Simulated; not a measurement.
# SbAs: 5 runs along one coordinate

System: SbAs (R-3m, 2 atoms in the cell).
Method: DFT PBEsol, scalar-relativistic, plane waves, PAW, no spin polarisation.

The 5 runs differ only in the geometry, by a strain of the cell at fixed fractional positions. Against run 3, the strain is εzz = η. The structure derives from an entry of the Crystallography Open Database.

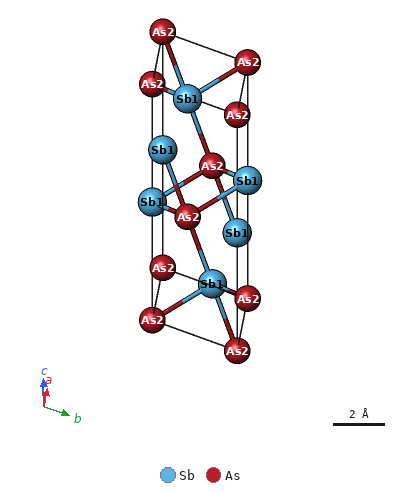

Figure 1. The structure of run 3 (ball-and-stick view of the cell 3 times as large as that of the calculation, set on its symmetry axes, seen at an oblique angle; atoms are numbered from 1 in the order of the input). An atom can appear more than once, as a periodic image.

### Input of run 3
```yaml
crystal:
  lattice:
    - [2.0731313263, 1.1969229293, 3.61233]
    - [-2.0731313263, 1.1969229293, 3.61233]
    - [0.0, -2.3938458587, 3.61233]
  atoms:
    - { symbol: Sb, position: [0.5, 0.5, 0.5] }
    - { symbol: As, position: [0.0, 0.0, 0.0] }
basis:
  ecutwfc: 420
kpoints:
  mp_grid: { grid: [12, 12, 12] }
hamiltonian:
  xc: pbesol
scf:
  occupations: { method: gaussian, width: 0.15 }
output:
  forces: true
  stress: true
  eigenvalues: true
```

Command:
```bash
dft run input.yaml --threads 1 --pin off --max-ram 2560MiB --backend cpu --events-out ev --progress --plain --runs-dir out
```

Run 4 differs from it as follows:
```diff
-    - [2.0731313263, 1.1969229293, 3.61233]
-    - [-2.0731313263, 1.1969229293, 3.61233]
-    - [0.0, -2.3938458587, 3.61233]
+    - [2.0731313263, 1.1969229293, 3.66651495]
+    - [-2.0731313263, 1.1969229293, 3.66651495]
+    - [0.0, -2.3938458587, 3.66651495]
```

### Results, with one run withheld

| run | strain parameter η (%) | free energy per atom, from the lowest run given (meV) | pressure (GPa) |
| --- | --- | --- | --- |
| 1 | −3.0000 | 0.00 | −5.38 |
| 2 | −1.5000 | 17.29 | −6.16 |
| 3 | 0.0000 | 37.47 | −6.87 |
| 4 | 1.5000 | ? | ? |
| 5 | 3.0000 | 86.02 | −8.13 |

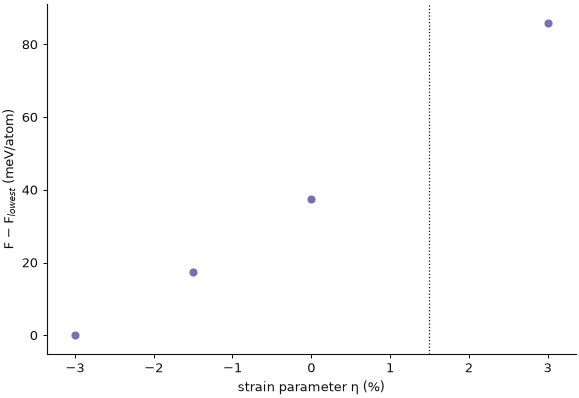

Figure 2. Free energy per atom of the runs given; the dotted line marks run 4.

Fit the runs given and predict run 4.

A quadratic polynomial in the coordinate, fitted to the 4 runs given, misses them by at most 0.03 meV per atom. With x = η + 0.3750, it reads F = 32.153 + 13.876 x + 0.61798 x² (meV per atom). At run 4 it gives 60.34 meV per atom, and the run itself gives 60.41. The fit has no minimum inside this range.

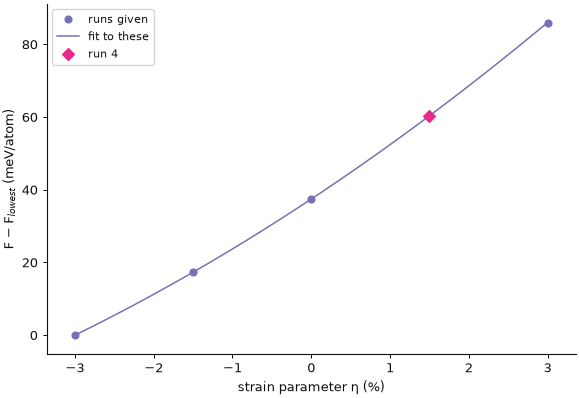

Figure 3. The fit and the withheld run.

### Output, shortened to warnings, some set-up lines, iterations and results (run 4)
```
Basis set: ecut = 420 eV, 1051 PW (Γ), exchange–correlation on 60×60×60 points (8 copies of the dense FFT grid, shifted against one another)
Symmetry: 12 space group operations
k-points: 189 of 1728
Initial density: superposition of atomic densities (neutral atoms: chi_scale 0, normalization atom), corrected by the library's trained network
[...]
SCF iter   1: F=—  HF=-11220.850510 eV  |F-HF|=—  |Δ(HF+E_count)|=         —  Δρ=2.39e-3  dr2=4.95e-3  ethr=1.77e-3  ⟨swp⟩=5.4  Hψ=16935  notcnv=0
SCF iter   2: F=—  HF=-11220.848232 eV  |F-HF|=—  |Δ(HF+E_count)|=   2.28e-3  Δρ=1.49e-3  dr2=2.06e-3  ethr=1.65e-5  ⟨swp⟩=1.8  Hψ=5409  notcnv=0
SCF iter   3: F=—  HF=-11220.847852 eV  |F-HF|=—  |Δ(HF+E_count)|=   3.80e-4  Δρ=4.49e-4  dr2=2.39e-4  ethr=6.87e-6  ⟨swp⟩=2.0  Hψ=5480  notcnv=0
SCF iter   4: F=—  HF=-11220.847811 eV  |F-HF|=—  |Δ(HF+E_count)|=   4.14e-5  Δρ=1.24e-4  dr2=1.45e-5  ethr=7.96e-7  ⟨swp⟩=2.6  Hψ=4484  notcnv=0
SCF iter   5: F=—  HF=-11220.847811 eV  |F-HF|=—  |Δ(HF+E_count)|=   7.67e-8  Δρ=3.78e-5  dr2=9.91e-7  ethr=4.83e-8  ⟨swp⟩=2.0  Hψ=5515  notcnv=0
SCF iter   6: F=—  HF=-11220.847811 eV  |F-HF|=—  |Δ(HF+E_count)|=   6.75e-7  Δρ=1.90e-5  dr2=2.25e-7  ethr=3.30e-9  ⟨swp⟩=2.0  Hψ=6443  notcnv=0
SCF iter   7: F=-11220.847811 eV  HF=-11220.847811 eV  |F-HF|=2.21e-8  |Δ(HF+E_count)|=   1.13e-7  Δρ=7.56e-6  dr2=4.47e-8  ethr=3.33e-10  ⟨swp⟩=5.8  Hψ=16589  notcnv=0
SCF 1 converged in 7 iterations: F = -11220.847811 eV  dr2 = 4.47e-8
SCF converged after 7 iterations
Free energy (F): -11220.847811 eV
Harris-Foulkes:  -11220.847811 eV  (|F-HF|=2.21e-8)
Internal energy: -11220.836008 eV  (E = F + TS)
E sigma→0 (E₀):  -11220.841910 eV
Entropy (-TS):   -0.011803 eV (-5.901 meV/atom)
Fermi energy:    9.029199 eV
--- Per-component energies (eV) ---
  E_band       = -429.274187
  E_kinetic    = 306.352887
  E_local      = -3329.476887  (includes V_loc(G=0)·N_el)
  E_nonlocal   = -305.262783
  E_hartree    = 1666.711102
  E_xc         = -214.582736
  E_vxc        = -173.698798  (∫ρ·V_xc dr)
  E_paw        = -6291.220565  (= ΣΔE_a)
  E_vpaw       = -260.620603  (= ΣTr[D̂ρ^β])
  E_aug_tail   = 0.000006  (compensation charges beyond the density's cutoff)
  E_ewald      = -3054.655319
  E_core_change = 1.298286  (= ΣΔE_core)
  E_smearing   = -0.011803  (= −TS)
  E_closure    = -0.000000  (closes the sum)
  Σ components = -11220.847811   (vs F -11220.847811, Δ=0.00e0)
--- Forces (eV/Å), atoms counted from 1 ---
  atom   1  Sb     0.00000000     0.00000000    -0.00000000
  atom   2  As    -0.00000000     0.00000000    -0.00000000
  max |Σ_I F_I| component: 3.36e-29 eV/Å
--- Stress (GPa, compression-positive) ---
       -6.472756       0.000000      -0.000000
        0.000000      -6.472756       0.000000
       -0.000000       0.000000      -9.647346
  P = ⅓ Tr σ = -7.5310 GPa (-75.310 kbar)
```

Cost: 5 timed runs behind this (PBEsol single point; inputs of 2 atoms) took 10 to 11 s of wall time each (median 11 s), on one thread of Arm Neoverse V1. The hosts were shared, so the times are rough. The program was a development build.
